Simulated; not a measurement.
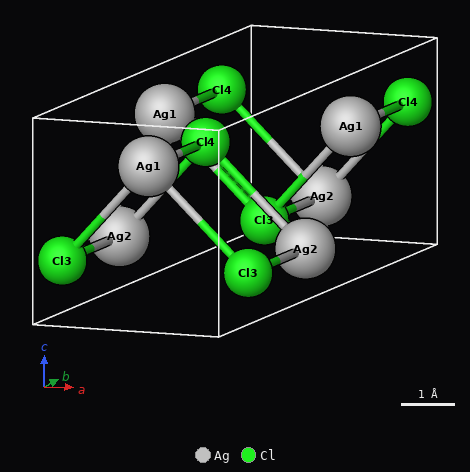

*The input geometry (ball-and-stick view of the cell 2 times as large as that of the calculation, set on its symmetry axes, seen slightly off an axis; atoms are numbered from 1 in the order of the input). An atom can appear more than once, as a periodic image.*

AgCl: band-structure calculation

- system: AgCl (4 atoms in the cell)
- method: DFT, PBEsol, all-electron LAPW, scalar-relativistic, no spin polarisation

The structure derives from a Materials Project entry. Its volume is 1.06 times that of the source entry. It belongs to a series of runs on one base structure; here: volume scaled by 1.06. Figures and captions count atoms from 1; the log counts them from 0 in places.

### Input file
```yaml
crystal:
  lattice:
    - [1.9076035228, -5.6655757514, 0.0]
    - [1.9076035228, 5.6655757514, 0.0]
    - [0.0, 0.0, 4.0009987977]
  atoms:
    - { symbol: Ag, position: [0.3965554, 0.6034446, 0.75] }
    - { symbol: Ag, position: [0.6034446, 0.3965554, 0.25] }
    - { symbol: Cl, position: [0.86544873, 0.13455127, 0.25] }
    - { symbol: Cl, position: [0.13455127, 0.86544873, 0.75] }
kpoints:
  mp_grid: { grid: [9, 9, 8] }
  band_path:
    path:
      - [0.0, 0.0, 0.0]
      - [-0.5, 0.5, 0.0]
      - [-0.2783418463, 0.7216581537, 0.0]
      - [0.2783418463, 0.2783418463, 0.0]
      - [0.0, 0.0, 0.0]
      - [0.0, 0.0, 0.5]
      - [0.2783418463, 0.2783418463, 0.5]
      - [-0.2783418463, 0.7216581537, 0.5]
      - [-0.5, 0.5, 0.5]
    npoints: 5
scf:
  occupations: { method: fermi_dirac, width: 0.03 }
hamiltonian:
  xc: pbesol
  pseudopotentials: { kind: all_electron, lapw: { basis_error: 0.001 } }
output:
  forces: true
  stress: true
  eigenvalues: true
```

Run on 1 thread of Arm Neoverse V2, 24 GiB of memory available, shared host.

Launch command:
```bash
dft run input.yaml --threads 1 --pin off --max-ram 6144MiB --backend cpu --events-out ev --progress --plain --runs-dir out
```

### Log
```
LAPW: plane waves up to 7.405 Å⁻¹, error target 1.0e-3 eV per atom; small_component_spin mean_spin; Cl in spheres of 1.252 Å, 15 of its electrons in bands, Dirac shells []; Ag in spheres of 1.534 Å, 19 of its electrons in bands, Dirac shells [] (how accurate: hamiltonian.pseudopotentials.lapw.basis_error, Limitations)
Engine: dft, aarch64-unknown-linux-gnu
Pseudopotentials: kind: all_electron
Pseudopotential: Ag, LAPW, valence charge 19, lapw/all_electron/scalar/gaussian/Ag, Koelling and Harmon's equation, gaussian nucleus
Pseudopotential: Cl, LAPW, valence charge 15, lapw/all_electron/scalar/gaussian/Cl, Koelling and Harmon's equation, gaussian nucleus
Functional definition: PBEsol
  exchange = pbesol_x
  correlation = pbesol_c
Crystal: 4 atoms, lattice volume = 86.483 Å³
Basis set: ecut = 208.93630931633217 eV, 609 PW (Γ), FFT grids on a1+a2, a2, a3, exchange–correlation at level 2
Bands: 41, of which v1, the nominal top of the filled ones, is band 34 counted from 1 (33 counted from 0)
Symmetry: 8 space group operations
Space group: Cmcm (ITA 63), of the structure as read, at distance tolerance 4.4e-5 Å
k-points: 125 of 648
Non-local potential: Ag, projectors of the file, none
Non-local potential: Cl, projectors of the file, none
Initial density: superposition of atomic densities (chi_scale 0.1, normalization cell, long waves kept (reshape's long-wave potential 0.09 eV rms))
Initial wavefunctions: plane waves of lowest kinetic energy (no species holds an atomic orbital)
Functional: x = pbesol(κ = 0.804, μ = 0.12345679012345678), c = pbesol(β = 0.046)
iter 1 solved again at ethr=1.30e-3 eV; its pass at ethr=1.00e-1 eV (dr2=8.86e-1 eV) is discarded
SCF iter   1: F=—  HF=-314256.494124 eV  |F-HF|=—  |Δ(HF+E_count)|=         —  Δρ=2.16e-2  dr2=8.87e-1  ethr=1.30e-3  ⟨swp⟩=2.1  Hψ=33734  notcnv=0
preconditioner: auto → Resta (q_TF=auto, 2.621 Å⁻¹)  ε∞=6.5  [insulator: Δε(μ)=0.250 eV  Ē_g=10.175 eV  σ=0.030 eV  W_gap=0.94  n_scr=26 (ndim 8)  ℏωp=24.0 eV  f_vac=0.038  D(μ)=0.01/eV (n_scr^D=0)  ε∞_Penn≈6.5]
SCF iter   2: F=—  HF=-314256.056262 eV  |F-HF|=—  |Δ(HF+E_count)|=   4.38e-1  Δρ=7.96e-3  dr2=1.24e-1  ethr=1.30e-3  ⟨swp⟩=3.0  Hψ=16185  notcnv=0  defer=1
SCF iter   3: F=—  HF=-314256.024302 eV  |F-HF|=—  |Δ(HF+E_count)|=   3.20e-2  Δρ=7.13e-3  dr2=1.04e-1  ethr=1.82e-4  ⟨swp⟩=2.0  Hψ=15571  notcnv=0
SCF iter   4: F=—  HF=-314255.999035 eV  |F-HF|=—  |Δ(HF+E_count)|=         —  Δρ=2.71e-3  dr2=1.53e-2  ethr=1.52e-4  ⟨swp⟩=2.0  Hψ=15841  notcnv=0
the basis was enlarged: its passes take 262.5 KiB over the memory plan, 1 of 1 planned eigensolver slots
iter 5 solved again at ethr=5.60e-7 eV; its pass at ethr=2.25e-5 eV (dr2=3.81e-4 eV) is discarded
SCF iter   5: F=—  HF=-314255.998987 eV  |F-HF|=—  |Δ(HF+E_count)|=   4.84e-5  Δρ=6.25e-4  dr2=3.79e-4  ethr=5.60e-7  ⟨swp⟩=2.0  Hψ=25539  notcnv=0
SCF iter   6: F=—  HF=-314255.999171 eV  |F-HF|=—  |Δ(HF+E_count)|=   1.84e-4  Δρ=1.90e-4  dr2=4.43e-5  ethr=5.58e-7  ⟨swp⟩=2.0  Hψ=15002  notcnv=0
SCF iter   7: F=—  HF=-314255.999184 eV  |F-HF|=—  |Δ(HF+E_count)|=   1.36e-5  Δρ=6.42e-5  dr2=6.61e-6  ethr=6.51e-8  ⟨swp⟩=2.0  Hψ=15001  notcnv=0
SCF iter   8: F=—  HF=-314255.999184 eV  |F-HF|=—  |Δ(HF+E_count)|=   5.09e-7  Δρ=1.70e-5  dr2=4.32e-7  ethr=9.72e-9  ⟨swp⟩=2.0  Hψ=15001  notcnv=0
SCF iter   9: F=—  HF=-314255.999184 eV  |F-HF|=—  |Δ(HF+E_count)|=   3.84e-9  Δρ=7.80e-6  dr2=9.32e-8  ethr=6.35e-10  ⟨swp⟩=2.0  Hψ=15001  notcnv=0
SCF iter  10: F=-314255.999184 eV  HF=-314255.999184 eV  |F-HF|=6.46e-9  |Δ(HF+E_count)|=   1.19e-8  Δρ=2.87e-6  dr2=9.14e-9  ethr=1.37e-10  ⟨swp⟩=2.5  Hψ=15093  notcnv=0
SCF 1 converged in 10 iterations: F = -314255.999184 eV  dr2 = 9.14e-9
```

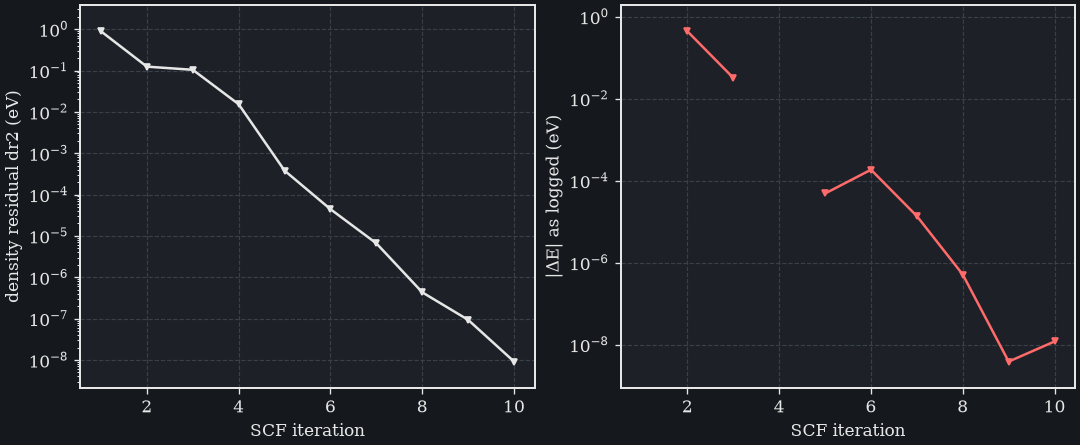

*Convergence of the self-consistent field: density residual dr2 and size of the energy change against the SCF iteration.*

The residual falls at every step.

```
NSCF: frozen V_eff on 41 k-points
SCF converged after 10 iterations
Free energy (F): -314255.999184 eV
Harris-Foulkes:  -314255.999184 eV  (|F-HF|=6.46e-9)
Internal energy: -314255.999170 eV  (E = F + TS)
E sigma→0 (E₀):  -314255.999177 eV
Entropy (-TS):   -0.000014 eV (-0.003 meV/atom)
Fermi energy:    8.730125 eV
--- Per-component energies (eV) ---
  E_band       = -3751.537259
  E_kinetic    = 327523.452450
  E_xc         = -9489.287074
  E_electrostatic = -632290.164546  (all electrons and nuclei)
  E_smearing   = -0.000014  (= −TS)
  E_closure    = 0.000000  (closes the sum)
  E_atoms      = -314244.184837  (free atoms, spherical and without spin; not in F)
  Σ components = -314255.999184   (vs F -314255.999184, Δ=0.00e0)
  Basis errors (estimates in eV, not in F): energy 3.6e-4 per atom: plane waves 3.2e-4 (1.7e-4 summed), levels above the bands 2.7e-117, relativity 3.2e-8, radial functions 4.2e-5, core shells 8.6e-8; eigenvalues (radial functions only) 4.8e-6; not estimated: angular momenta, meshes, grids; target (lapw.basis_error) 1.0e-3; muffin-tin radii Cl 1.252 Å, Ag 1.534 Å
--- Forces (eV/Å), atoms counted from 1 ---
  atom   1  Ag    -0.00000000     0.01402849     0.00000000
  atom   2  Ag     0.00000000    -0.01402849    -0.00000000
  atom   3  Cl    -0.00000000    -0.06664555     0.00000000
  atom   4  Cl     0.00000000     0.06664555    -0.00000000
  max |Σ_I F_I| component: 6.94e-18 eV/Å
--- Stress (GPa, compression-positive) ---
       -5.597359       0.000000      -0.000000
        0.000000      -4.009530      -0.000000
       -0.000000      -0.000000      -5.933675
  P = ⅓ Tr σ = -5.1802 GPa (-51.802 kbar)
--- Band table (eV; the first three rows and the last of 125) ---
  k-point 0: bands = ["-236.6873", "-236.6873", "-175.9236", "-175.9236", "-175.9154", "-175.9154", "-175.8752", "-175.8752", "-81.2803", "-81.2781", "-44.8642", "-44.8421", "-44.8353", "-44.8201", "-44.8032", "-44.8001", "-6.2434", "-5.7131", "4.3875", "5.3617", "5.5572", "5.6504", "5.6697", "5.8715", "5.9853", "6.0339", "6.2356", "6.2393", "6.2725", "6.4552", "6.4867", "6.9393", "6.9954", "7.1579", "8.8673", "11.5652", "15.9370", "16.7925", "18.3179", "18.3958", "18.4122"]
  k-point 1: bands = ["-236.6873", "-236.6873", "-175.9236", "-175.9236", "-175.9154", "-175.9154", "-175.8752", "-175.8752", "-81.2803", "-81.2782", "-44.8638", "-44.8446", "-44.8332", "-44.8205", "-44.8031", "-44.8002", "-6.2023", "-5.7082", "4.4207", "5.0544", "5.2678", "5.5631", "5.5712", "5.5865", "5.8199", "6.0025", "6.2072", "6.2567", "6.4100", "6.5060", "6.9593", "7.0052", "7.0142", "7.3084", "9.4263", "11.9339", "16.0046", "16.3958", "17.7618", "17.9833", "18.0172"]
  k-point 2: bands = ["-236.6873", "-236.6873", "-175.9236", "-175.9236", "-175.9154", "-175.9154", "-175.8752", "-175.8752", "-81.2800", "-81.2784", "-44.8624", "-44.8490", "-44.8300", "-44.8215", "-44.8027", "-44.8005", "-6.0917", "-5.7057", "4.4502", "4.4760", "4.9083", "5.0838", "5.1108", "5.4151", "5.9320", "5.9547", "6.2498", "6.3275", "6.4107", "6.5376", "7.1129", "7.1391", "7.7174", "7.7348", "10.4795", "12.8269", "15.3326", "16.1739", "17.0708", "17.1586", "17.2499"]
  k-point 124: bands = ["-236.6873", "-236.6873", "-175.9236", "-175.9236", "-175.9154", "-175.9154", "-175.8752", "-175.8752", "-81.2792", "-81.2792", "-44.8572", "-44.8572", "-44.8247", "-44.8247", "-44.8015", "-44.8015", "-5.8023", "-5.8023", "3.5430", "3.5430", "4.6904", "4.6904", "4.9711", "4.9711", "6.1766", "6.1766", "6.2920", "6.2920", "6.8043", "6.8043", "7.8109", "7.8109", "8.4005", "8.4005", "12.1120", "12.1120", "14.9949", "14.9949", "16.6800", "16.6800", "17.2891"]
```

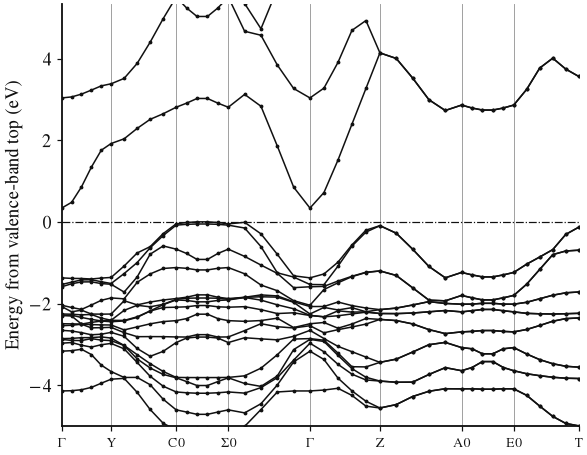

*Band structure along Γ–Y–C0–Σ0–Γ–Z–A0–E0–T, with energies from the valence-band top.*

There is a gap of 0.34 eV on this path, indirect, from between C0 and Σ0 to Γ.

### Results in brief

- outcome: converged
- space group (tolerance 0.01 Å): Cmcm (63)
- electrons in bands: 68
- free energy: −314255.9992 eV
- Fermi energy: 8.730 eV
- pressure: −5.18 GPa
- electronic character: gap of 0.34 eV
- largest force (length of the vector): 0.067 eV/Å
- wall time: 90 s
- peak memory: 0.8 GiB

The cell is under a tension of 5.2 GPa at this level, so it is not at its volume of zero pressure.
